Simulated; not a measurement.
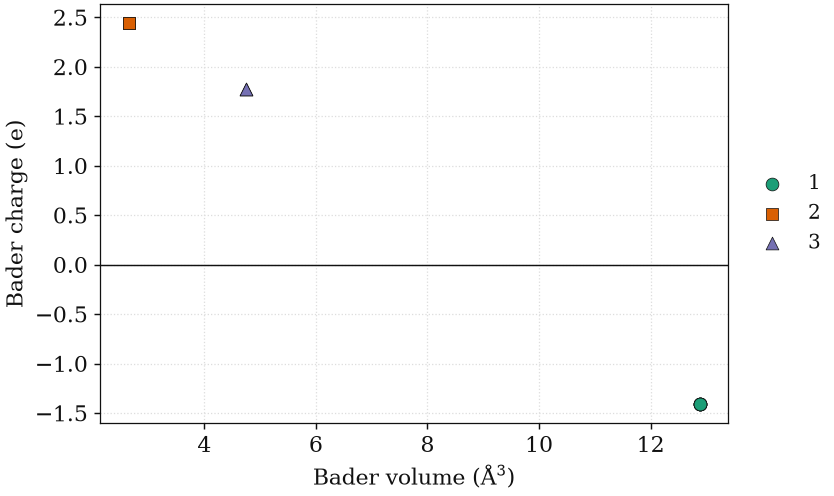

Bader charges of the atoms (positive: electrons lost), against the volumes of their basins.

System: MgCO3, space group R-3c, 10 atoms in the cell.

Level of theory: DFT with r2SCAN, PAW plane waves, no spin polarisation, 7×7×7 k mesh, 500 eV cutoff, Fermi-Dirac smearing of 0.1 eV.

Which number is which element?

1 is O; 2 is C; 3 is Mg. The Bader charges are C +2.44 e, Mg +1.78 e and O −1.41 e.

The atoms aren't at rest in this cell (largest force 0.8 eV/Å), so the relaxed material can differ.

The run behind this (10 atoms in its input) took 2 min on one thread of Arm Neoverse V1. The host was shared, and the program was a development build.
